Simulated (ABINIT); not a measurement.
## Run report: MoS₂, single-point calculation

MoS₂ (R-3m, 3 atoms in the cell), computed with Kohn-Sham DFT of a periodic cell, PBEsol, PseudoDojo NC SR PBEsol v0.4.1 standard, no spin polarisation (ABINIT 10.8.3).

The structure derives from an entry of the Crystallography Open Database.

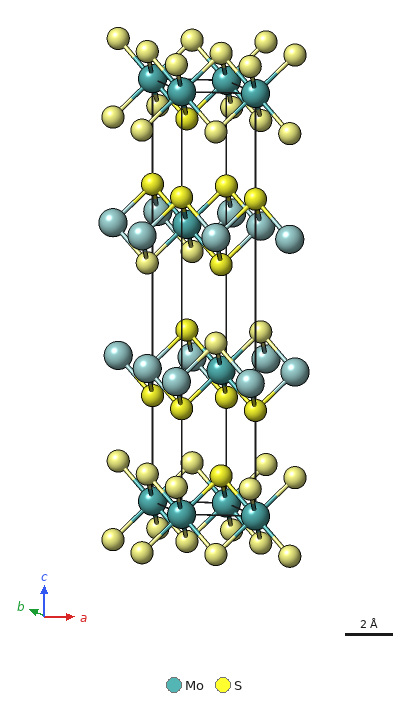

*The structure as given in the input (ball-and-stick view of the cell 3 times as large as that of the calculation, set on its symmetry axes, seen slightly off an axis; neighbours outside the cell are drawn fainter). An atom can appear more than once, as a periodic image.*

Near neighbours in the periodic cell (some may lie outside the picture): Mo has 6 S at 2.39 Å; S has 3 Mo at 2.39 Å.

The input:
```
pp_dirpath "./"
pseudos "Mo.upf, S.upf"

acell 12.0624537624 12.0624537624 12.0624537624
rprim
     0.2483873372     0.1434064960     0.9579865905
    -0.2483873372     0.1434064960     0.9579865905
     0.0000000000    -0.2868129920     0.9579865905
ntypat 2
znucl 42 16
natom 3
typat 1 2 2
xcart
     0.0000000000     0.0000000000     0.0000000000
     0.0000000000     0.0000000000     4.5862475000
     0.0000000000     0.0000000000    13.7587425001 Angstrom

ecut 36.0

kptopt 1
ngkpt 8 8 8
nshiftk 1
shiftk 0.0 0.0 0.0

ixc -116133

nband 17
occopt 3
tsmear 0.00183747

nstep 100
tolvrs 1.0e-10

iomode 3
prtwf 0
prteig 0
prtebands 0
enunit 1
prtden 1
prtvha 1
prtvclmb 1
prtpot 1
prtelf 1
```

Command:
```bash
abinit run.abi > log 2>&1
```

Output:
```
.Version 10.8.3 of ABINIT
 Symmetries : space group R-3 m (#166); Bravais hR (rhombohedral)
================================================================================
 Values of the parameters that define the memory need of the present run
     intxc =       0    ionmov =       0      iscf =       7    lmnmax =       6
     lnmax =       6     mgfft =      72  mpssoang =       3    mqgrid =    3001
     natom =       3  nloc_mem =       1    nspden =       1   nspinor =       1
    nsppol =       1      nsym =      12    n1xccc =    2501    ntypat =       2
    occopt =       3   xclevel =       2
       mpw =        3733          nfft =      373248          nkpt =          65
================================================================================
================================================================================

--------------------------------------------------------------------------------
------------- Echo of variables that govern the present computation ------------
--------------------------------------------------------------------------------
 -outvars: echo values of preprocessed input variables --------
            acell      1.2062453762E+01  1.2062453762E+01  1.2062453762E+01 Bohr
              amu      9.59400000E+01  3.20660000E+01
             ecut      3.60000000E+01 Hartree
           enunit           1
                       outvar_i_n : Printing only first  50 k-points.
              ixc     -116133
                       outvar_i_n : Printing only first  50 k-points.
         kptrlatt        8    0    0      0    8    0      0    0    8
          kptrlen      4.79385723E+01
            natom           3
            nband          17
            ngfft          72      72      72
             nkpt          65
            nstep         100
             nsym          12
           ntypat           2
                       prtocc : prtvol=0, do not print more k-points.
           occopt           3
        prtebands           0
           prteig           0
           prtelf           1
           prtpot           1
         prtvclmb           1
           prtvha           1
            prtwf           0
            rprim      2.4838733720E-01  1.4340649600E-01  9.5798659050E-01
                      -2.4838733720E-01  1.4340649600E-01  9.5798659050E-01
                       0.0000000000E+00 -2.8681299200E-01  9.5798659050E-01
          spgroup         166
           tolvrs      1.00000000E-10
           tsmear      1.83747000E-03 Hartree
            typat      1  2  2
                       outvars : Printing only first  50 k-points.
           xangst      0.0000000000E+00  0.0000000000E+00  0.0000000000E+00
                      -9.7291209879E-18 -5.5025533652E-18  4.5862474937E+00
                       2.4247571644E-17 -8.8189841151E-17  1.3758742494E+01
            xcart      0.0000000000E+00  0.0000000000E+00  0.0000000000E+00
                      -1.8385374113E-17 -1.0398318853E-17  8.6667517086E+00
                       4.5821269625E-17 -1.6665464686E-16  2.6000255150E+01
             xred      0.0000000000E+00  0.0000000000E+00  0.0000000000E+00
                       2.4999999983E-01  2.4999999983E-01  2.4999999983E-01
                       7.5000000017E-01  7.5000000017E-01  7.5000000017E-01
            znucl       42.00000   16.00000

================================================================================

 chkinp: Checking input parameters for consistency.

================================================================================
== DATASET  1 ==================================================================

--- !DatasetInfo
iteration_state: {dtset: 1, }
dimensions: {natom: 3, nkpt: 65, mband: 17, nsppol: 1, nspinor: 1, nspden: 1, mpw: 3733, }
cutoff_energies: {ecut:  36.0, pawecutdg:  -1.0, }
electrons: {nelect:   2.60000000E+01, charge:   0.00000000E+00, occopt:   3.00000000E+00, tsmear:   1.83747000E-03, }
meta: {optdriver: 0, ionmov: 0, optcell: 0, iscf: 7, paral_kgb: 0, }
...

 Real(R)+Recip(G) space primitive vectors, cartesian coordinates (Bohr,Bohr^-1):
 R(1)=  2.9961608  1.7298342 11.5556690  G(1)=  0.1668802  0.0963483  0.0288459
 R(2)= -2.9961608  1.7298342 11.5556690  G(2)= -0.1668802  0.0963483  0.0288459
 R(3)=  0.0000000 -3.4596685 11.5556690  G(3)=  0.0000000 -0.1926967  0.0288459
 Unit cell volume ucvol=  3.5934859E+02 bohr^3
 Angles (23,13,12)=  2.87642072E+01  2.87642072E+01  2.87642072E+01 degrees

 getcut: wavevector=  0.0000  0.0000  0.0000  ngfft=  72  72  72
         ecut(hartree)=     36.000   => boxcut(ratio)=   2.21092

 getcut : COMMENT -
  Note that boxcut > 2.2 ; recall that boxcut=Gcut(box)/Gcut(sphere) = 2
  is sufficient for exact treatment of convolution.
  Such a large boxcut is a waste : you could raise ecut
  e.g. ecut=   43.993539 Hartrees makes boxcut=2

--- Pseudopotential description ------------------------------------------------
- pspini: atom type   1  psp file is ./Mo.upf
12 -116133 2 -1 1640                          pspcod,pspxc,lmax,lloc,mmax
     nproj     2     2     2

- pspini: atom type   2  psp file is ./S.upf
12 -116133 2 -1 1146                          pspcod,pspxc,lmax,lloc,mmax
     nproj     2     2     2

   8.68054243E+02                                ecore*ucvol(ha*bohr**3)
--------------------------------------------------------------------------------

================================================================================

--- !BeginCycle
iteration_state: {dtset: 1, }
solver: {iscf: 7, nstep: 100, nline: 4, wfoptalg: 0, }
tolerances: {tolvrs: 1.00E-10, }
...

     iter   Etot(hartree)      deltaE(h)  residm     vres2
 ETOT  1  -92.141198597259    -9.214E+01 1.316E-01 7.313E+03
 ETOT  2  -91.024706169228     1.116E+00 1.247E-01 6.830E+04
 ETOT  3  -92.383069359520    -1.358E+00 3.810E-02 6.442E+01
 ETOT  4  -92.384623085401    -1.554E-03 4.248E-03 6.918E+00
 ETOT  5  -92.384867390202    -2.443E-04 1.572E-03 3.705E+00
 ETOT  6  -92.384916587234    -4.920E-05 1.713E-03 6.507E-01
 ETOT  7  -92.384924162242    -7.575E-06 9.030E-04 9.877E-03
 ETOT  8  -92.384924313726    -1.515E-07 7.826E-04 5.910E-05
 ETOT  9  -92.384924314915    -1.189E-09 3.320E-04 6.136E-06
 ETOT 10  -92.384924315184    -2.688E-10 2.589E-04 4.464E-07
 ETOT 11  -92.384924315201    -1.731E-11 1.030E-04 2.387E-09
 ETOT 12  -92.384924315193     7.816E-12 2.586E-04 8.402E-11

 At SCF step   12       vres2   =  8.40E-11 < tolvrs=  1.00E-10 =>converged.

 Compute ELF
--------------------------------------------------------------------------------

 Compute kinetic energy density

 Compute gradient of the electron density
 Electron Localization Function (ELF) [min:0;max:1]
)     Maximum=    9.4362E-01  at reduced coord.    0.7917    0.7917    0.8056
)     Minimum=    2.2497E-08  at reduced coord.    0.2500    0.2500    0.2500
   Integrated=    1.3951E+02

--------------------------------------------------------------------------------
 End of ELF section

 Cartesian components of stress tensor (hartree/bohr^3)
  sigma(1 1)= -4.47803050E-05  sigma(3 2)=  0.00000000E+00
  sigma(2 2)= -4.47803054E-05  sigma(3 1)=  0.00000000E+00
  sigma(3 3)= -2.01443142E-04  sigma(2 1)=  0.00000000E+00

--- !ResultsGS
iteration_state: {dtset: 1, }
comment   : Summary of ground state results
lattice_vectors:
- [  2.9961608,   1.7298342,  11.5556690, ]
- [ -2.9961608,   1.7298342,  11.5556690, ]
- [  0.0000000,  -3.4596685,  11.5556690, ]
lattice_lengths: [  12.06245,   12.06245,   12.06245, ]
lattice_angles: [ 28.764,  28.764,  28.764, ] # degrees, (23, 13, 12)
lattice_volume:   3.5934859E+02
convergence: {deltae:  7.816E-12, res2:  8.402E-11, residm:  2.586E-04, diffor: null, }
etotal    :  -9.23849243E+01
entropy   :   0.00000000E+00
fermie    :   3.18694869E-01
cartesian_stress_tensor: # hartree/bohr^3
- [ -4.47803050E-05,   0.00000000E+00,   0.00000000E+00, ]
- [  0.00000000E+00,  -4.47803054E-05,   0.00000000E+00, ]
- [  0.00000000E+00,   0.00000000E+00,  -2.01443142E-04, ]
pressure_GPa:   2.8539E+00
xred      :
- [  0.0000E+00,   0.0000E+00,   0.0000E+00, Mo]
- [  2.5000E-01,   2.5000E-01,   2.5000E-01,  S]
- [  7.5000E-01,   7.5000E-01,   7.5000E-01,  S]
cartesian_forces: # hartree/bohr
- [ -0.00000000E+00,  -0.00000000E+00,  -0.00000000E+00, ]
- [ -6.62825625E-18,   3.83796543E-18,  -1.46332768E-02, ]
- [  6.62825625E-18,  -3.83796543E-18,   1.46332768E-02, ]
force_length_stats: {min:   0.00000000E+00, max:   1.46332768E-02, mean:   9.75551788E-03, }
...

 Integrated electronic density in atomic spheres:
 ------------------------------------------------
 Atom  Sphere_radius  Integrated_density
    1        2.00000         10.52277641
    2        2.00000          3.93139660
    3        2.00000          3.93139660
================================================================================

 ----iterations are completed or convergence reached----

 Mean square residual over all n,k,spin=   30.889E-08; max=  25.863E-05
 reduced coordinates (array xred) for    3 atoms
       0.000000000000      0.000000000000      0.000000000000
       0.249999999826      0.249999999826      0.249999999826
       0.750000000174      0.750000000174      0.750000000174
 rms dE/dt=  1.3807E-01; max dE/dt=  1.6910E-01; dE/dt below (all hartree)
    1       0.000000000000      0.000000000000      0.000000000000
    2       0.169097302709      0.169097302709      0.169097302709
    3      -0.169097302709     -0.169097302709     -0.169097302709

 cartesian coordinates (angstrom) at end:
    1      0.00000000000000     0.00000000000000     0.00000000000000
    2     -0.00000000000000    -0.00000000000000     4.58624749365264
    3      0.00000000000000    -0.00000000000000    13.75874249375264

 cartesian forces (hartree/bohr) at end:
    1     -0.00000000000000    -0.00000000000000    -0.00000000000000
    2     -0.00000000000000     0.00000000000000    -0.01463327682702
    3      0.00000000000000    -0.00000000000000     0.01463327682702
 frms,max,avg= 6.8981929E-03 1.4633277E-02   0.000E+00  0.000E+00  0.000E+00 h/b

 cartesian forces (eV/Angstrom) at end:
    1     -0.00000000000000    -0.00000000000000    -0.00000000000000
    2     -0.00000000000000     0.00000000000000    -0.75247334890897
    3      0.00000000000000    -0.00000000000000     0.75247334890897
 frms,max,avg= 3.5471934E-01 7.5247335E-01   0.000E+00  0.000E+00  0.000E+00 e/A
 length scales= 12.062453762400 12.062453762400 12.062453762400 bohr
              =  6.383175634303  6.383175634303  6.383175634303 angstroms
 Fermi (or HOMO) energy (eV) =   8.67213   Average Vxc (eV)= -11.14877
 Eigenvalues (   eV  ) for nkpt=  65  k points:
 kpt#   1, nband= 17, wtk=  0.00195, kpt=  0.0000  0.0000  0.0000 (reduced coord)
 -53.01073  -27.11947  -27.02615  -27.02615   -6.50756   -4.85095    1.56951    4.45989
   4.45989    6.92729    7.42514    7.63499    7.63499    8.45401    8.45401   12.07592
  12.07592
 prteigrs : prtvol=0 or 1, do not print more k-points.

--- !EnergyTerms
iteration_state     : {dtset: 1, }
comment             : Components of total free energy in Hartree
kinetic             :  3.00437881855667E+01
hartree             :  2.72689582638145E+01
xc                  : -1.65897340660615E+01
Ewald energy        : -5.96419615386081E+01
psp_core            :  2.41563282705591E+00
local_psp           : -8.75234052489554E+01
non_local_psp       :  1.16423290088791E+01
internal            : -9.23843925683088E+01
'-kT*entropy'       : -5.31746884588005E-04
total_energy        : -9.23849243151934E+01
total_energy_eV     : -2.51392185884645E+03
band_energy         : -8.08587494859882E+00
...

 Cartesian components of stress tensor (hartree/bohr^3)
  sigma(1 1)= -4.47803050E-05  sigma(3 2)=  0.00000000E+00
  sigma(2 2)= -4.47803054E-05  sigma(3 1)=  0.00000000E+00
  sigma(3 3)= -2.01443142E-04  sigma(2 1)=  0.00000000E+00

-Cartesian components of stress tensor (GPa)         [Pressure=  2.8539E+00 GPa]
- sigma(1 1)= -1.31748206E+00  sigma(3 2)=  0.00000000E+00
- sigma(2 2)= -1.31748207E+00  sigma(3 1)=  0.00000000E+00
- sigma(3 3)= -5.92666187E+00  sigma(2 1)=  0.00000000E+00

== END DATASET(S) ==============================================================
================================================================================

 -outvars: echo values of variables after computation  --------
            acell      1.2062453762E+01  1.2062453762E+01  1.2062453762E+01 Bohr
           etotal     -9.2384924315E+01
            fcart     -0.0000000000E+00 -0.0000000000E+00 -0.0000000000E+00
                      -6.6282562487E-18  3.8379654315E-18 -1.4633276827E-02
                       6.6282562487E-18 -3.8379654315E-18  1.4633276827E-02
            rprim      2.4838733720E-01  1.4340649600E-01  9.5798659050E-01
                      -2.4838733720E-01  1.4340649600E-01  9.5798659050E-01
                       0.0000000000E+00 -2.8681299200E-01  9.5798659050E-01
           strten     -4.4780305048E-05 -4.4780305447E-05 -2.0144314241E-04
                       0.0000000000E+00  0.0000000000E+00  0.0000000000E+00
           xangst      0.0000000000E+00  0.0000000000E+00  0.0000000000E+00
                      -9.7291209879E-18 -5.5025533652E-18  4.5862474937E+00
                       2.4247571644E-17 -8.8189841151E-17  1.3758742494E+01
             xred      0.0000000000E+00  0.0000000000E+00  0.0000000000E+00
                       2.4999999983E-01  2.4999999983E-01  2.4999999983E-01
                       7.5000000017E-01  7.5000000017E-01  7.5000000017E-01
 Calculation completed.
```

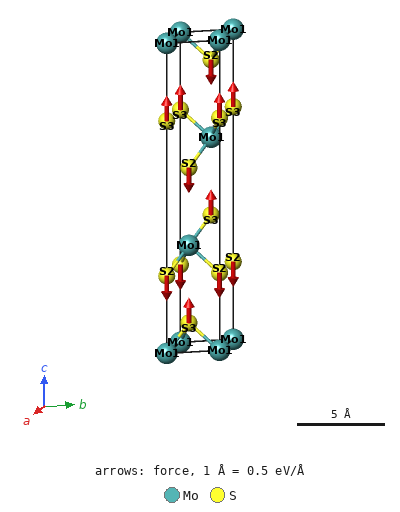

*Forces on the atoms as red arrows (ball-and-stick view of the cell 3 times as large as that of the calculation, set on its symmetry axes, seen slightly off an axis; atoms are numbered from 1 in the order of the input).*

The largest act on S2, S3 (0.75 eV/Å). The geometry is not a stationary point of this energy.

Results in brief:

| quantity | value |
| --- | --- |
| outcome | converged |
| space group (tolerance 0.01 Å) | R-3m (166) |
| electrons treated | 26 |
| free energy | −2513.9219 eV |
| Fermi energy | 8.672 eV |
| gap on the k-point mesh | none (metallic) |
| pressure | 2.85 GPa |
| largest force (length of the vector) | 0.752 eV/Å |
| hardware | 1 thread of Arm Neoverse V1, 112 GiB of memory available, shared host |
| wall time | 9.2 min |
| peak memory | 0.24 GiB |
